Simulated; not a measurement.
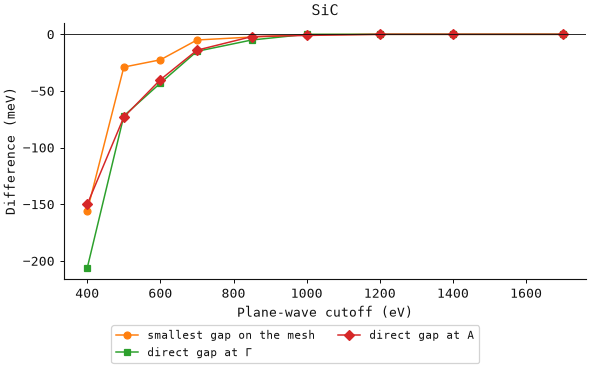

Gaps of SiC, space group P1, 4 atoms in the cell, atoms moved at random, drawn with an rms of 0.05 Å (a = 3.08 Å, b = 3.08 Å, c = 5.05 Å, α = 90.00°, β = 90.00°, γ = 120.00°) as the plane-wave cutoff is raised, all else fixed. The plot shows differences from the last run. In reduced coordinates of the cell that was run, A is (0, 0, 0.5). The cell is at −4 GPa in LDA. Method: LDA, PseudoDojo standard (LDA files), no spin polarisation, no spin-orbit coupling, 7×7×4 k mesh, Fermi-Dirac smearing of 0.05 eV.

How well are these gaps converged with the plane-wave cutoff?

The smallest gap on the mesh starts −156 meV from the last run and stays within 10 meV of it from 700 eV on. The direct gap at Γ starts −206 meV from the last run and stays within 10 meV of it from 850 eV on. The direct gap at A starts −150 meV from the last run and stays within 10 meV of it from 850 eV on.

| plane-wave cutoff | smallest gap on the mesh (eV) | direct gap at Γ (eV) | direct gap at A (eV) |
| --- | --- | --- | --- |
| 400 eV | 2.242 | 4.399 | 5.924 |
| 500 eV | 2.369 | 4.533 | 6.001 |
| 600 eV | 2.375 | 4.562 | 6.034 |
| 700 eV | 2.393 | 4.590 | 6.060 |
| 850 eV | 2.395 | 4.600 | 6.072 |
| 1000 eV | 2.397 | 4.605 | 6.073 |
| 1200 eV | 2.398 | 4.605 | 6.074 |
| 1400 eV | 2.398 | 4.605 | 6.074 |
| 1700 eV | 2.398 | 4.605 | 6.074 |

LDA, GGA and most meta-GGA functionals understate gaps.

Time and hardware: 9 timed runs behind this needed 7 to 36 s of wall time each (median 20 s), on 2 threads of Intel Xeon at 2.5 GHz (Skylake/Cascade Lake). Launch command: `dft run input.yaml --threads 2 --pin off --max-ram 5632MiB --backend cpu --events-out ev --progress --plain --runs-dir out`. The hosts were shared with other jobs. The program was a development build.
